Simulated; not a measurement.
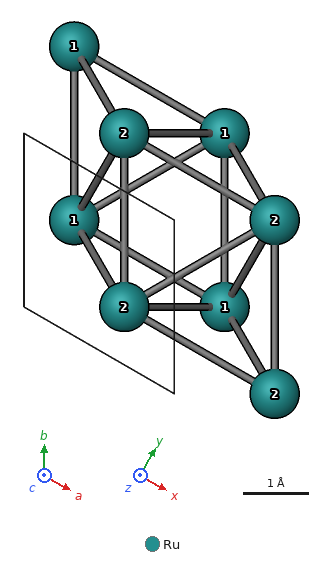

Solid Ru (P6_3/mmc): the cell is strained along x and oppositely along y, with the atoms kept at their fractional coordinates. x, y and z are the Cartesian axes of the input. The picture shows the reference cell. Style: ball-and-stick. Shown: the cell of the calculation, repeated 2 × 2 × 1 with one cell outlined, along the c axis.

All numbers below come from DFT PBE, scalar-relativistic, plane waves, PAW. (plane-wave cutoff 420 eV; k-point mesh 24 × 24 × 12; occupations gaussian; smearing width 0.15 eV; no spin polarisation). Energies (free energies at the smearing named) are counted from the cell as listed in its source, which wasn't relaxed.

Input file:
```yaml
crystal:
  lattice:
    - [2.7057993342, 0.0, 0.0]
    - [-1.3528996671, 2.343290961, 0.0]
    - [0.0, 0.0, 4.2819]
  atoms:
    - { symbol: Ru, position: [0.3333333333, 0.6666666667, 0.25] }
    - { symbol: Ru, position: [0.6666666667, 0.3333333333, 0.75] }
basis:
  ecutwfc: 420
kpoints:
  mp_grid: { grid: [24, 24, 12] }
hamiltonian:
  xc: pbe
scf:
  occupations: { method: gaussian, width: 0.15 }
output:
  forces: true
  stress: true
  eigenvalues: true
  write_density: true
  write_potential: true
  elf: true
  volumetric_format: npy
```

Launched with:
```bash
dft run input.yaml --threads 1 --pin off --max-ram 2560MiB --backend cpu --events-out ev --progress --plain --runs-dir out
```

Question: Predict the energy profile (the strain: −0.1500, −0.1125, −0.0750, −0.0375, 0.0000, 0.0375, 0.0750, 0.1125, 0.1312, 0.1500).

Answer:
```csv
strain,ΔE (meV/atom)
−0.1500,921
−0.1125,507
−0.0750,218
−0.0375,53
0.0000,0
0.0375,48
0.0750,183
0.1125,379
0.1312,485
0.1500,584
```

Of the computed points the lowest is at the strain 0.00, 0 meV/atom. The unrelaxed reference is under a pressure of 4.5 GPa. The distortion takes the space group from P6_3/mmc to Cmcm. At the strain −0.15 the cell of the drawing goes a 2.706 → 2.300 Å, b 2.706 → 2.930 Å, γ 120.0° → 113.1°.

As a plot:

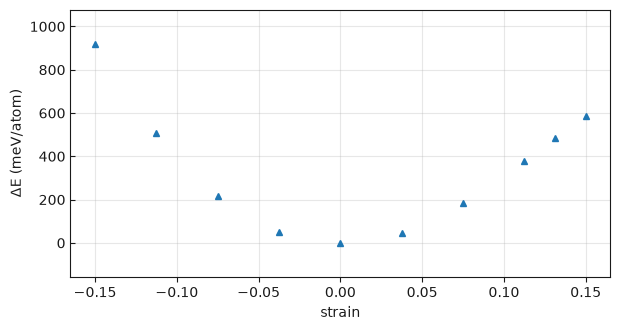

Run times: 10 of the runs behind this (PBE single point; inputs of 2 atoms) took 8.3 to 36 s of wall time each (median 23 s), on one thread of Intel Xeon Platinum 8488C (Sapphire Rapids). The hosts were shared with other jobs. The program was a development build.
